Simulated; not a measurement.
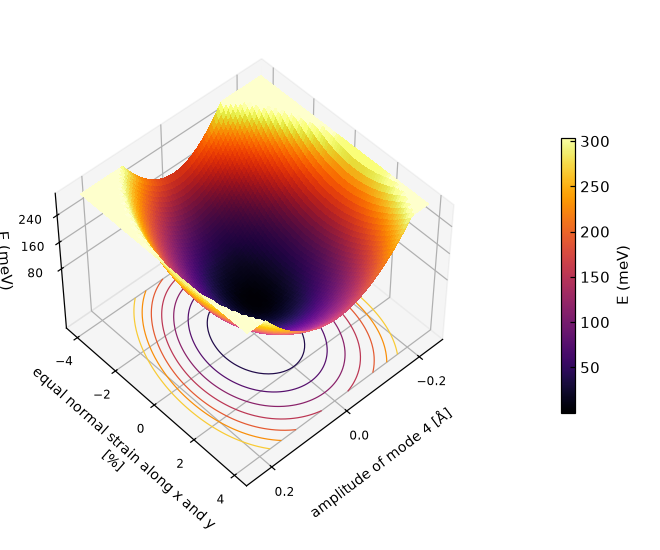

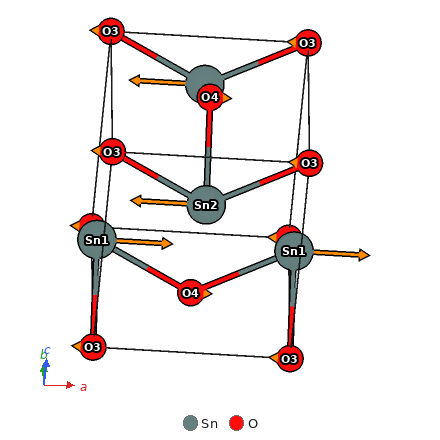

Energy landscape of SnO (P4/nmm, No. 129; 4 atoms in the cell). 
- The energy is mapped over a normal mode and a strain (zone-centre modes of the 4-atom cell of this scan) (x along [1 0 0], y along [0 1 0], z along [0 0 1] of the conventional cell).
- The first coordinate is: amplitude of mode 4 (113 cm⁻¹), largest displacement in the unstrained cell; the second: equal normal strain along x and y.
- Nothing is relaxed (the pattern is fixed in fractional coordinates).
- The grid has 5 × 5 points; 15 points were computed and 10 follow by symmetry.
- Points are written as (first, second).
- All energies are given in meV per cell relative to the lowest grid point.
- 9 points of the grid have a gap on the k-mesh.
- Computed with an electronic-structure code, DFT PBEsol, scalar-relativistic, plane waves, PAW. Settings: cutoff 520 eV, k-mesh 10×10×8 in the order of the run's cell vectors, gaussian smearing 0.15 eV, no spin polarisation.

In the figure: a relief with its contours projected below, any walls above the top of the colour scale cut off. Between grid points the surface is interpolated. The second picture is the structure at the lowest point

> Summarise what can be read from the map.

The lowest grid point is at (0.000 Å, 0 %). It is the only kind of minimum in the scanned range. The highest grid point, (−0.232 Å, −4 %), lies 584 meV above the lowest.

Grid values (meV):

| second ↓, first → | −0.232 | −0.116 | 0.000 | 0.116 | 0.232 |
| --- | --- | --- | --- | --- | --- |
| 4 | 389 | 211 | 155 | 211 | 389 |
| 2 | 314 | 107 | 41 | 107 | 314 |
| 0 | 313 | 76 | 0 | 76 | 313 |
| −2 | 399 | 131 | 45 | 131 | 399 |
| −4 | 584 | 285 | 189 | 285 | 584 |

The whole map (15 points run) took 14 min on 1 thread of Arm Neoverse N1 (shared host).

PAW datasets: the set soft_1.
